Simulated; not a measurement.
## Run report: BaFe2S3, single-point calculation (part 1 of 2)

BaFe2S3 (Cmcm, 12 atoms in the cell), computed with DFT PBE, scalar-relativistic, plane waves, PAW, spin-polarised.

The structure derives from an entry of the Crystallography Open Database. Figures and captions count atoms from 1; the log counts them from 0 in places.

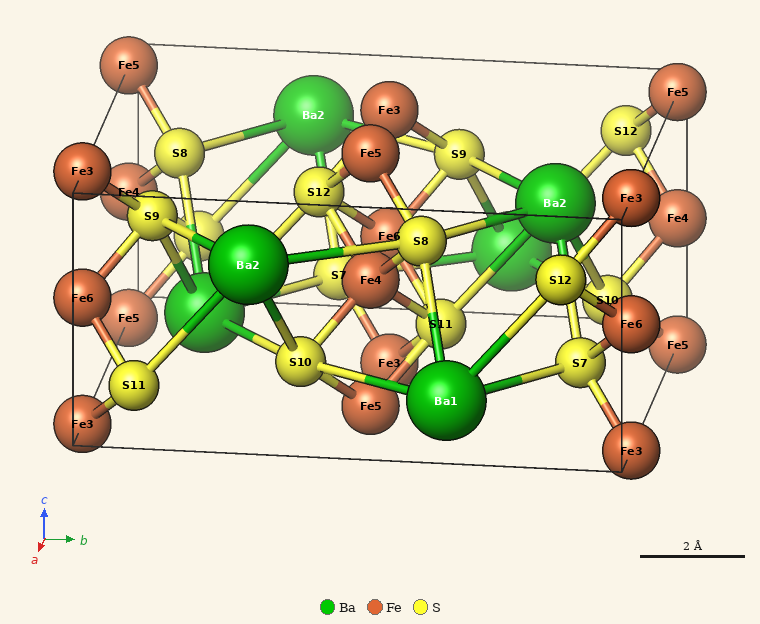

Fig. 1: The input geometry (ball-and-stick view of the cell 2 times as large as that of the calculation, set on its symmetry axes, seen at an oblique angle; atoms are numbered from 1 in the order of the input).

The input
```yaml
crystal:
  lattice:
    - [4.3620043157, -5.339686448, 0.0]
    - [4.3620043157, 5.339686448, 0.0]
    - [0.0, 0.0, 5.1571366948]
  atoms:
    - { symbol: Ba, position: [0.3196136363, 0.6803863637, 0.25] }
    - { symbol: Ba, position: [0.6803863637, 0.3196136363, 0.75] }
    - { symbol: Fe, position: [0.8548851721, 0.8548851721, 0.0], spin: 4.0 }
    - { symbol: Fe, position: [0.1451148279, 0.1451148279, 0.5], spin: -4.0 }
    - { symbol: Fe, position: [0.1451148279, 0.1451148279, 0.0], spin: 4.0 }
    - { symbol: Fe, position: [0.8548851721, 0.8548851721, 0.5], spin: -4.0 }
    - { symbol: S, position: [0.819080223, 0.5992010807, 0.25] }
    - { symbol: S, position: [0.180919777, 0.4007989193, 0.75] }
    - { symbol: S, position: [0.5992010807, 0.819080223, 0.75] }
    - { symbol: S, position: [0.4007989193, 0.180919777, 0.25] }
    - { symbol: S, position: [0.8889445267, 0.1110554733, 0.25] }
    - { symbol: S, position: [0.1110554733, 0.8889445267, 0.75] }
basis:
  ecutwfc: 420
  ecutrho_ratio: 4
kpoints:
  mp_grid: { grid: [4, 4, 6] }
hamiltonian:
  xc: pbe
scf:
  occupations: { method: gaussian, width: 0.05 }
  lower_state_search: "off"
output:
  forces: true
  stress: true
  eigenvalues: true
  populations: true
magnetization:
  spin_polarized: true
```

Machine: 4 threads of Intel Xeon (Granite Rapids), 176 GiB of memory available, shared host.

Launch command:
```bash
dft run input.yaml --threads 4 --pin off --max-ram 10240MiB --backend cpu --events-out ev --progress --plain --runs-dir out
```

What the program printed
```
Engine: dft, x86_64-unknown-linux-gnu
Pseudopotentials: kind: paw
Pseudopotential: Ba, paw, valence charge 10, recommended cutoff 420 eV (normal), Ba.paw
Pseudopotential: Fe, paw, valence charge 16, recommended cutoff 420 eV (normal), Fe.paw
Pseudopotential: S, paw, valence charge 6, recommended cutoff 420 eV (normal), S.paw
Functional definition: PBE
  parameter kappa = 0.804
  parameter beta = 0.06672455060314922
  exchange = pbe_x(kappa = kappa, mu = beta*pi^2/3)
  correlation = pbe_c(beta = beta)
Crystal: 12 atoms, lattice volume = 240.237 Å³
Basis set: ecut = 420 eV, 4715 PW (Γ), exchange–correlation on 96×96×72 points (8 copies of the dense FFT grid, shifted against one another)
Bands: 82, of which v1, the nominal top of the filled ones, is band 60 counted from 1 (59 counted from 0)
Symmetry: 4 space group operations
Space group: C2/m (ITA 12), of the structure as read, at distance tolerance 6.2e-5 Å
Magnetic group: BNS 63.463 (UNI 561), of the structure as read, at distance tolerance 6.2e-5 Å
k-points: 34 of 96
Non-local potential: Ba, projectors of the file, l = 0: 3, l = 1: 2, l = 2: 2, l = 3: 2
Non-local potential: Fe, projectors of the file, l = 0: 3, l = 1: 2, l = 2: 3, l = 3: 1
Non-local potential: S, projectors of the file, l = 0: 2, l = 1: 2, l = 2: 2
PAW form: soft (Blöchl's): semilocal exchange-correlation on the pseudo side does not see the compensation charge
PAW one-centre angular grid: Ba, 194 points (default); XC on 64 Gauss nodes
PAW one-centre angular grid: Fe, 590 points (default); XC on 64 Gauss nodes
PAW one-centre angular grid: S, 110 points (default); XC on 64 Gauss nodes
Initial density: superposition of atomic densities (chi_scale 0.1, normalization cell, long waves kept (reshape's long-wave potential 0.05 eV rms))
Starting moments: Σ|m| = 16 μB on 4 of 12 sites
Starting magnetic order: altermagnet, d-wave, planar spin-momentum locking; spin-degenerate planes through Γ normal to [0 0 1], [1 -1 0] of the run's lattice
Initial wavefunctions: pseudopotential atomic-orbital guess
Functional: x = pbe(κ = 0.804, μ = 0.2195149727645171), c = pbe(β = 0.06672455060314922)
SCF iter   1: F=—  HF=-35245.156484 eV  |F-HF|=—  |Δ(HF+E_count)|=         —  Δρ=6.09e-2 (↑6.09e-2 ↓6.09e-2)  dr2=6.06e0  dr2_m=7.29e0  M=-0.000 μB ∫|m|=10.775 μB  β_m=0.30  ethr=3.10e-3  ⟨swp⟩=6.7  Hψ=24165  notcnv=0  defer=324
preconditioner: auto → Kerker (q_TF=auto, 2.430 Å⁻¹)  [metal: Δε(μ)=0.001 eV  Ē_g=9.486 eV  σ=0.050 eV  W_gap=0.01  n_scr=56 (ndim 8)  ℏωp=22.0 eV  f_vac=0.000  D(μ)=19.44/eV (n_scr^D=220)]
spin=Collinear: Kerker preconditioning applied to the charge; magnetization (m = ρ↑ − ρ↓) channel mixes plain (no charge-response kernel on spin).
SCF iter   2: F=—  HF=-35244.412766 eV  |F-HF|=—  |Δ(HF+E_count)|=   7.44e-1  Δρ=5.50e-2 (↑5.50e-2 ↓5.50e-2)  dr2=3.08e0  dr2_m=6.19e0  M=-0.001 μB ∫|m|=11.384 μB  β_m=0.30  ethr=3.10e-3  ⟨swp⟩=2.4  Hψ=7765  notcnv=0  defer=990
Mixer restart at iter 2: flushing history
spin-set hold released at iteration 2 (the charge has settled, or the pull on large starting moments outlasts its swing): the magnetisation degrees of freedom join the quasi-Newton model from the next iteration; the mixer history was flushed
SCF iter   3: F=—  HF=-35244.720548 eV  |F-HF|=—  |Δ(HF+E_count)|=   3.08e-1  Δρ=4.55e-2 (↑4.55e-2 ↓4.55e-2)  dr2=1.88e0  dr2_m=4.34e0  M=0.002 μB ∫|m|=10.808 μB  β_m=0.57  ethr=2.57e-3  ⟨swp⟩=2.0  Hψ=5192  notcnv=0  defer=990
SCF iter   4: F=—  HF=-35246.605303 eV  |F-HF|=—  |Δ(HF+E_count)|=    1.88e0  Δρ=3.64e-2 (↑3.64e-2 ↓3.62e-2)  dr2=9.53e0  dr2_m=4.28e-1  M=-0.070 μB ∫|m|=9.427 μB  β_m=0.48  ethr=1.57e-3  ⟨swp⟩=3.2  Hψ=11326  notcnv=0  defer=984
SCF iter   5: F=—  HF=-35245.465039 eV  |F-HF|=—  |Δ(HF+E_count)|=    1.14e0  Δρ=1.20e-2 (↑1.20e-2 ↓5.29e-3)  dr2=2.92e-1  dr2_m=1.18e-1  M=0.186 μB ∫|m|=7.887 μB  β_m=0.74  ethr=1.57e-3  ⟨swp⟩=3.0  Hψ=11411  notcnv=0  defer=955
SCF iter   6: F=—  HF=-35245.793387 eV  |F-HF|=—  |Δ(HF+E_count)|=   3.28e-1  Δρ=3.73e-2 (↑2.60e-2 ↓3.73e-2)  dr2=9.52e0  dr2_m=4.11e-1  M=-1.139 μB ∫|m|=7.446 μB  β_m=0.49  ethr=2.43e-4  ⟨swp⟩=3.0  Hψ=9567  notcnv=0  defer=954  recentre
SCF iter   7: F=—  HF=-35245.504529 eV  |F-HF|=—  |Δ(HF+E_count)|=   2.89e-1  Δρ=9.75e-3 (↑9.75e-3 ↓2.85e-3)  dr2=3.23e-1  dr2_m=4.85e-2  M=0.220 μB ∫|m|=7.312 μB  β_m=0.71  ethr=2.43e-4  ⟨swp⟩=3.0  Hψ=9813  notcnv=0  defer=954
SCF iter   8: F=—  HF=-35245.520148 eV  |F-HF|=—  |Δ(HF+E_count)|=   1.56e-2  Δρ=1.54e-3 (↑1.54e-3 ↓1.15e-3)  dr2=9.18e-3  dr2_m=2.81e-3  M=0.026 μB ∫|m|=6.748 μB  β_m=0.85  ethr=2.43e-4  ⟨swp⟩=2.2  Hψ=6179  notcnv=0  defer=954
SCF iter   9: F=—  HF=-35245.521344 eV  |F-HF|=—  |Δ(HF+E_count)|=   1.20e-3  Δρ=7.84e-4 (↑3.46e-4 ↓7.84e-4)  dr2=3.48e-3  dr2_m=3.38e-4  M=-0.003 μB ∫|m|=6.551 μB  β_m=0.93  ethr=7.65e-6  ⟨swp⟩=2.0  Hψ=8846  notcnv=0  defer=954
SCF iter  10: F=—  HF=-35245.521305 eV  |F-HF|=—  |Δ(HF+E_count)|=   3.91e-5  Δρ=6.60e-4 (↑6.60e-4 ↓3.58e-4)  dr2=2.59e-3  dr2_m=8.81e-5  M=0.018 μB ∫|m|=6.480 μB  β_m=0.96  ethr=2.90e-6  ⟨swp⟩=2.0  Hψ=7561  notcnv=0  defer=954
SCF iter  11: F=—  HF=-35245.521176 eV  |F-HF|=—  |Δ(HF+E_count)|=   1.29e-4  Δρ=1.82e-4 (↑1.60e-4 ↓1.82e-4)  dr2=2.72e-4  dr2_m=1.18e-5  M=-0.002 μB ∫|m|=6.465 μB  β_m=0.96  ethr=2.15e-6  ⟨swp⟩=2.0  Hψ=5378  notcnv=0  defer=954
SCF iter  12: F=—  HF=-35245.521171 eV  |F-HF|=—  |Δ(HF+E_count)|=   5.73e-6  Δρ=1.46e-4 (↑1.46e-4 ↓1.03e-4)  dr2=1.47e-4  dr2_m=5.35e-6  M=-0.001 μB ∫|m|=6.464 μB  β_m=0.96  ethr=2.27e-7  ⟨swp⟩=2.1  Hψ=6807  notcnv=0  defer=954
SCF iter  13: F=—  HF=-35245.521170 eV  |F-HF|=—  |Δ(HF+E_count)|=   8.33e-7  Δρ=3.76e-5 (↑2.33e-5 ↓3.76e-5)  dr2=5.89e-6  dr2_m=8.89e-7  M=0.002 μB ∫|m|=6.462 μB  β_m=0.98  ethr=1.22e-7  ⟨swp⟩=1.5  Hψ=5255  notcnv=0  defer=954
SCF iter  14: F=—  HF=-35245.521375 eV  |F-HF|=—  |Δ(HF+E_count)|=   2.06e-4  Δρ=2.83e-5 (↑2.07e-5 ↓2.83e-5)  dr2=4.67e-6  dr2_m=4.35e-7  M=0.001 μB ∫|m|=6.461 μB  β_m=0.99  ethr=4.91e-9  ⟨swp⟩=2.2  Hψ=8846  notcnv=0  defer=954
SCF iter  15: F=—  HF=-35245.521376 eV  |F-HF|=—  |Δ(HF+E_count)|=   4.68e-7  Δρ=4.01e-5 (↑3.24e-5 ↓4.01e-5)  dr2=1.36e-5  dr2_m=2.05e-7  M=0.002 μB ∫|m|=6.461 μB  β_m=0.69  ethr=3.89e-9  ⟨swp⟩=2.0  Hψ=6264  notcnv=0  defer=954  recentre
SCF iter  16: F=—  HF=-35245.521376 eV  |F-HF|=—  |Δ(HF+E_count)|=   3.83e-7  Δρ=2.09e-5 (↑1.61e-5 ↓2.09e-5)  dr2=2.86e-6  dr2_m=2.18e-7  M=0.001 μB ∫|m|=6.461 μB  β_m=0.78  ethr=3.89e-9  ⟨swp⟩=2.0  Hψ=5634  notcnv=0  defer=954
SCF iter  17: F=—  HF=-35245.521375 eV  |F-HF|=—  |Δ(HF+E_count)|=   3.89e-8  Δρ=8.41e-6 (↑8.41e-6 ↓6.36e-6)  dr2=4.52e-7  dr2_m=3.55e-8  M=0.000 μB ∫|m|=6.460 μB  β_m=0.89  ethr=2.38e-9  ⟨swp⟩=1.5  Hψ=5058  notcnv=0  defer=954
SCF iter  18: F=-35245.521375 eV  HF=-35245.521375 eV  |F-HF|=1.86e-8  |Δ(HF+E_count)|=   2.92e-9  Δρ=2.83e-6 (↑2.83e-6 ↓1.05e-6)  dr2=2.11e-8  dr2_m=5.37e-9  M=0.000 μB ∫|m|=6.460 μB  ethr=8.33e-11  ⟨swp⟩=15.3  Hψ=31114  notcnv=0
SCF 1 converged in 18 iterations: F = -35245.521375 eV  dr2 = 2.11e-8
  greatest PAW one-centre occupation: 1.002 electrons in one spin orbital (limit 2), on the Fe atom at site 4 (counted from 0), in its partial waves of l = 1
```

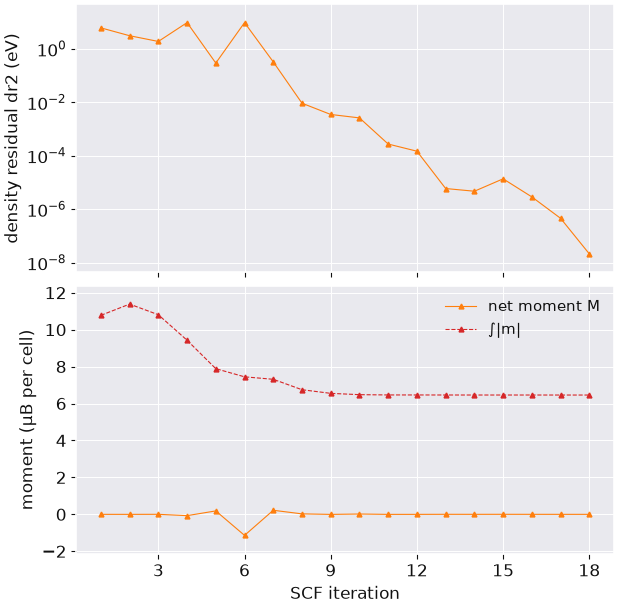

Fig. 2: Convergence of the self-consistent field: density residual dr2 and magnetic moment against the SCF iteration. The residual falls unevenly and jumps up by a factor of two or more 3 times on the way down. The net moment starts and ends at 0.0 μB per cell, with excursions between −1.1 and 0.2 on the way.

```
SCF converged after 18 iterations
Magnetization: 0.0002 μB (60.0001 up, 59.9999 down)
Absolute magnetization: 6.4643 μB (∫|ρ↑−ρ↓|, with the PAW one-centre terms)
Spin contamination: 2.2261 ħ² per cell (⟨S²⟩ above its minimum at these occupations)
Per-site moments (μB) at R_I (Å): [(8.538008787204743e-7, 1.3394488849255024), (8.538008790757552e-7, 1.3394488849255024), (1.3796956981619877, 0.8902150664153249), (-1.3796058404640128, 0.8902150664153247), (1.3796956981619874, 0.8902150664153247), (-1.379605840464013, 0.8902150664153249), (4.515278771964037e-6, 0.8902150664153249), (4.515278772134987e-6, 0.8902150664153247), (4.515278772217206e-6, 0.8902150664153249), (4.5152787720186765e-6, 0.8902150664153247), (-7.642424991792869e-7, 0.8915698062877053), (-7.642424989250261e-7, 0.8915698062877053)]
Free energy (F): -35245.521375 eV
Harris-Foulkes:  -35245.521375 eV  (|F-HF|=1.86e-8)
Internal energy: -35245.506109 eV  (E = F + TS)
E sigma→0 (E₀):  -35245.513742 eV
Entropy (-TS):   -0.015266 eV (-1.272 meV/atom)
Fermi energy:    10.383880 eV
```

The PBE single point behind this (12 atoms in its input) took 22 s of wall time on 4 threads of Intel Xeon 6975P-C (Granite Rapids). The machine was shared with other jobs. The program was a development build.
